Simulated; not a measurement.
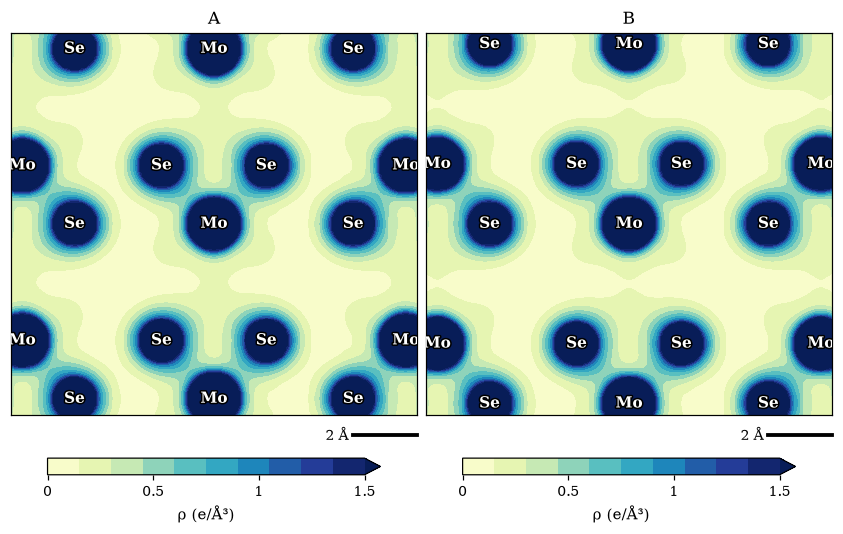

MoSe$_{2}$. The valence electron density of two cells that differ in size and shape, on the (110) plane of each (indices in the axes of the calculation cell), at one length scale and on one colour scale; one has 17.5 and the other 18.5 Å³ an atom.

The calculation used an electronic-structure code, DFT LDA+D3(BJ), scalar-relativistic, plane waves, PAW.

Which panel shows the smaller cell, and what does the compression change?

Answer. Panel A is the smaller cell, by 5 % in volume. From the larger cell to the smaller, Mo–Se goes from 2.50 to 2.47 Å, and the density at its midpoint from 0.55 to 0.59 e/Å³; the pressure goes from −3.4 to 4.6 GPa.

PAW datasets: the set soft_1.

Time and hardware: of two timed runs behind this (LDA+D3(BJ) single point), the shorter needed 34 s of wall time and the longer 37 s, on 2 threads of Arm Neoverse N1. Shared hosts; development build.
